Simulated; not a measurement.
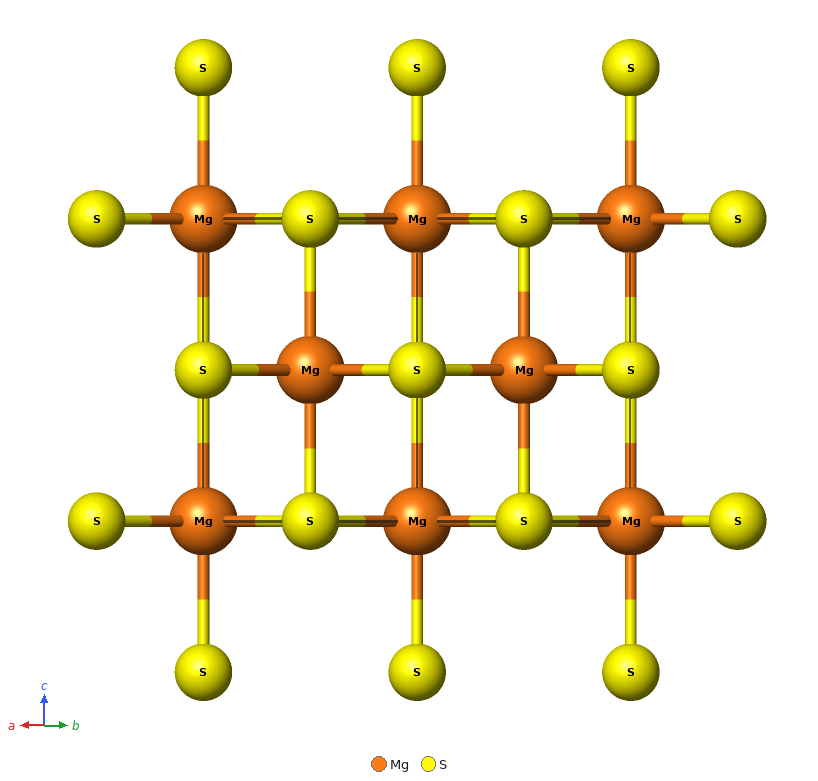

The crystal in a ball-and-stick representation, seen along [110]. Thin lines show the conventional unit cell, with boundary atoms drawn in all their periodic places. Some neighbours outside the box are added.

Cell parameters: a = 5.182 Å, b = 5.182 Å, c = 5.182 Å, α = 90.00°, β = 90.00°, γ = 90.00°.

Treated as bonds: Mg–S up to 3.20 Å (cut-off distances).

The composition is MgS.

> Which Bravais lattice does it have?

Face-centred cubic.

> What lies around S?

Each S has six Mg in an octahedral arrangement at about 2.6 Å.

> Give the coordination environment of Mg.

Each Mg has six S in an octahedral arrangement at about 2.6 Å.

> In how many dimensions do the bonds extend?

The bonds build a three-dimensional framework.

Origin of the cell: a structure as deposited in the Crystallography Open Database. The cell was then set to another volume. The program was used for an electronic-structure calculation on it.

Run time: the PBEsol single point behind this (2 atoms in its input) took 0.79 s of wall time on 4 threads (processor not recorded). The program was a development build.
